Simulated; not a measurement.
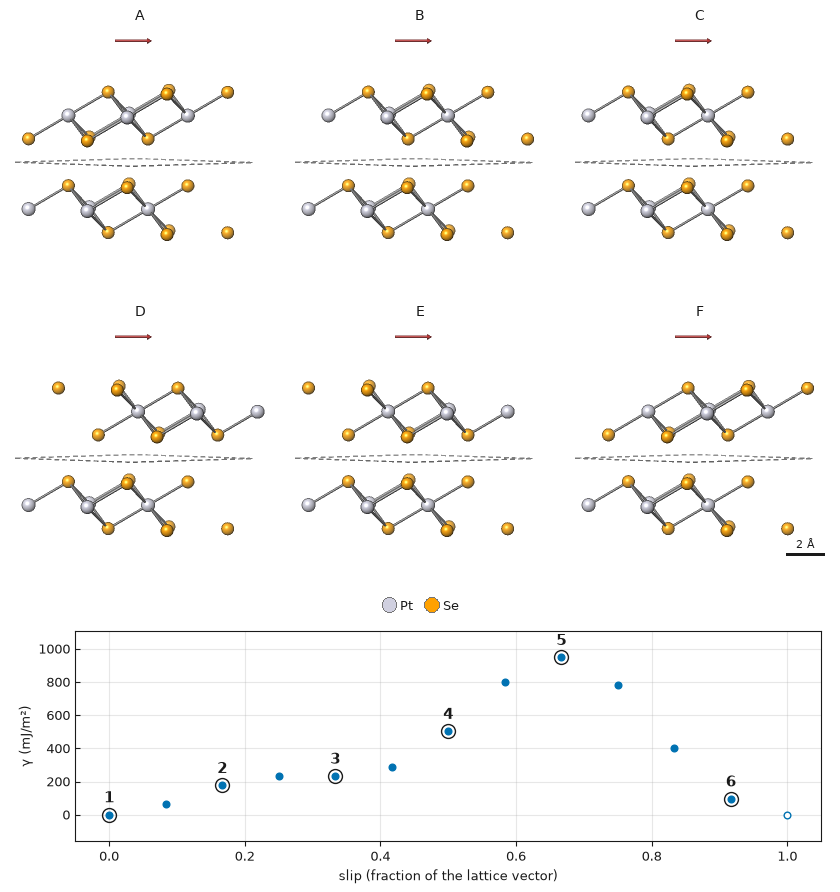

A scan of solid PtSe2 (P-3m1): the crystal above a cut along the (0 0 1) plane of the conventional cell (between a plane of Se below and one of Se above, 2.53 Å apart) is slid rigidly by fractions of an in-plane lattice vector 6.45 Å long (a generalised stacking fault). One cut stands in each cell, which starts 10.1 Å high; nothing is relaxed, and the dashed outline marks the cut, the arrow on top the direction of slip. The frames are shuffled; the numbered points of the plot belong to them. Hollow markers are points alike by symmetry, not computed again. A ball-and-stick model of the layers on both sides of the cut, seen from the side, nearly along the cut plane.

Theory: DFT PBE+D3(BJ), scalar-relativistic, plane waves, PAW. (plane-wave cutoff 420 eV; k-point mesh 14 × 14 × 5; occupations gaussian; smearing width 0.15 eV; no spin polarisation). Energies (free energies at the smearing named) are counted from the cell as listed in its source, which wasn't relaxed.

**Match the frames to the points.**

Point 1 is frame C (the slip 0.00, 0 mJ/m²); 2 is frame B (the slip 0.167, 177 mJ/m²); 3 is frame A (the slip 0.333, 232 mJ/m²); 4 is frame F (the slip 0.50, 502 mJ/m²); 5 is frame E (the slip 0.667, 948 mJ/m²); 6 is frame D (the slip 0.917, 95 mJ/m²). The curve starts and ends at zero, since a full lattice vector restores the crystal. Its highest computed point is 948 mJ/m² at slip 0.667, which the unstable stacking-fault energy of this rigid path equals or slightly exceeds. A local minimum shows at slip 0.333, which may mark a metastable fault. The path isn't symmetric about half-way. Relaxation across the fault would lower the values.

Cost: 12 of the runs behind this (PBE+D3(BJ) single point; inputs of 6 atoms) needed 14 to 38 s of wall time each (median 28 s), on 2 threads of Intel Xeon Platinum 8488C (Sapphire Rapids). Launch command: `dft run input.yaml --threads 2 --pin off --max-ram 5120MiB --backend cpu --events-out ev --progress --plain --runs-dir out`. The hosts were shared with other jobs. The program was a development build.
